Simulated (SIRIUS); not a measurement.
## Hf: 7 runs along one coordinate

System: Hf (1 atom in the cell).
Method: Kohn-Sham DFT of a periodic cell, PBEsol, dojo-sr-pbesol-0.4.1-standard, no spin polarisation (SIRIUS 7.12.0).

The 7 runs differ only in the geometry, by an even scaling of the cell at fixed fractional positions. The structure derives from an entry of the Crystallography Open Database.

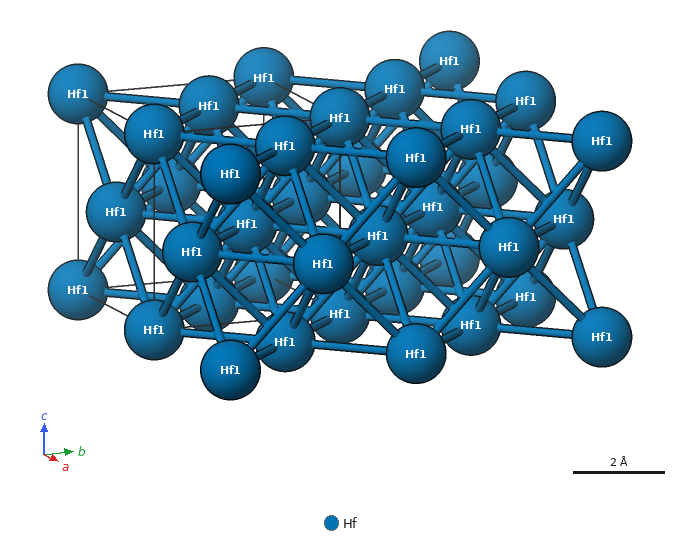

Figure 1. The structure of run 4 (ball-and-stick view of the cell 4 times as large as that of the calculation, set on its symmetry axes, repeated 2 × 2 × 1, seen slightly off an axis; atoms are numbered from 1 in the order of the input).

### Input of run 4
```
{
  "control": {
    "processing_unit": "cpu",
    "verbosity": 2,
    "num_bands_to_print": 13,
    "print_forces": true,
    "print_stress": true
  },
  "parameters": {
    "electronic_structure_method": "pseudopotential",
    "xc_functionals": ["XC_GGA_X_PBE_SOL", "XC_GGA_C_PBE_SOL"],
    "gk_cutoff": 7.7,
    "pw_cutoff": 15.4,
    "ngridk": [10, 10, 10],
    "shiftk": [0, 0, 0],
    "smearing": "fermi_dirac",
    "smearing_width": 0.0018374661,
    "num_bands": 13,
    "num_mag_dims": 0,
    "num_dft_iter": 100,
    "energy_tol": 1e-08,
    "density_tol": 1e-06
  },
  "iterative_solver": {
    "type": "davidson",
    "min_tolerance": 1e-10
  },
  "mixer": {
    "type": "anderson",
    "beta": 0.7,
    "max_history": 8
  },
  "settings": {
    "tol_ne": 1e-10,
    "pseudo_grid_cutoff": 6.5
  },
  "unit_cell": {
    "lattice_vectors": [
      [0.0, 0.707106781187, 0.707106781187],
      [0.707106781187, 0.0, 0.707106781187],
      [0.707106781187, 0.707106781187, 0.0]
    ],
    "lattice_vectors_scale": 5.9328974184,
    "atom_coordinate_units": "lattice",
    "atom_types": ["Hf"],
    "atom_files": {
      "Hf": "Hf.json"
    },
    "atoms": {
      "Hf": [
        [0.0, 0.0, 0.0]
      ]
    }
  }
}
```

Command:
```bash
upf_to_json Hf.upf
OMP_NUM_THREADS=1 sirius.scf --input=sirius.json --output=out.json --task=0
```

Lattice vectors (Å) and fractional positions of run 4:
```
   0.000000    2.220000    2.220000
   2.220000    0.000000    2.220000
   2.220000    2.220000    0.000000
Hf  0.000000  0.000000  0.000000
```

Run 5 has the same physical settings and fractional positions; its lattice vectors (Å) are:
```
   0.000000    2.234702    2.234702
   2.234702    0.000000    2.234702
   2.234702    2.234702    0.000000
```

### Results, with one run withheld

| run | volume per atom (Å³) | free energy per atom, from the lowest run given (meV) | pressure (GPa) |
| --- | --- | --- | --- |
| 1 | 20.569 | 18.91 | 6.13 |
| 2 | 21.007 | 5.91 | 3.41 |
| 3 | 21.444 | 0.00 | 0.94 |
| 4 | 21.882 | 0.52 | −1.30 |
| 5 | 22.320 | ? | ? |
| 6 | 22.757 | 18.45 | −5.15 |
| 7 | 23.195 | 34.81 | −6.81 |

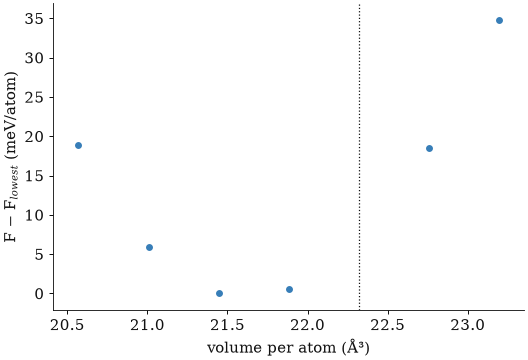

Figure 2. Free energy per atom of the runs given; the dotted line marks run 5.

Fit the runs given and predict run 5.

A cubic polynomial in V^(−2/3) (the Birch–Murnaghan form), fitted to the 6 runs given, misses them by at most 0.01 meV per atom. With x = V^(−2/3) − 0.12824 Å⁻², it reads F = −0.16046 − 1216.9 x + 1.0196e+06 x² − 2.3323e+05 x³ (meV per atom). At run 5 it gives 6.87 meV per atom, and the run itself gives 6.86. The slope of the fit gives a pressure −dF/dV of −3.32 GPa there, and the run prints −3.32 GPa. The fit has its minimum at 21.624 Å³ per atom, where V d²F/dV² gives 111 GPa: the bulk modulus at this level, since symmetry fixes the shape and the positions.

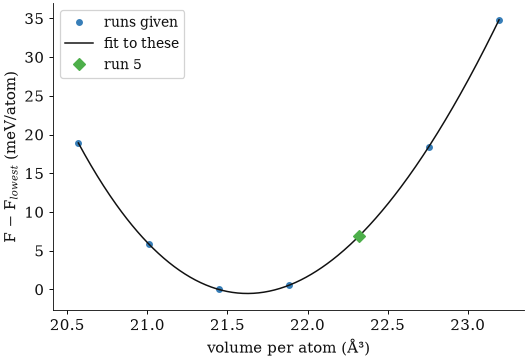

Figure 3. The fit and the withheld run.

### Some lines of the output (run 5)
```
[...]
[find] Free energy (E-TS)             :     -56.37900560 (Ha),    -112.75801120 (Ry)
[find] Efermi                         :       0.52680497
[find] Total energy                   :     -56.37857831 (Ha),    -112.75715662 (Ry)
[find] Free energy (E-TS)             :     -56.37900614 (Ha),    -112.75801228 (Ry)
[find] Efermi                         :       0.52681258
[find] Total energy                   :     -56.37857842 (Ha),    -112.75715683 (Ry)
[find] Free energy (E-TS)             :     -56.37900624 (Ha),    -112.75801249 (Ry)
[find] Efermi                         :       0.52681189
[find] Total energy                   :     -56.37857844 (Ha),    -112.75715688 (Ry)
[find] Free energy (E-TS)             :     -56.37900627 (Ha),    -112.75801254 (Ry)
[find] Efermi                         :       0.52681180
[find] Total energy                   :     -56.37857844 (Ha),    -112.75715689 (Ry)
[find] Free energy (E-TS)             :     -56.37900627 (Ha),    -112.75801255 (Ry)
[find] Efermi                         :       0.52681157
```

Notes: Spin–orbit coupling is left out, which matters for Hf.

Cost: 7 timed runs behind this (PBEsol single point) needed 8.7 to 11 s of wall time each (median 9.2 s), on one thread of AMD EPYC 7R43 (Zen 3). The hosts were shared, so the times are rough.
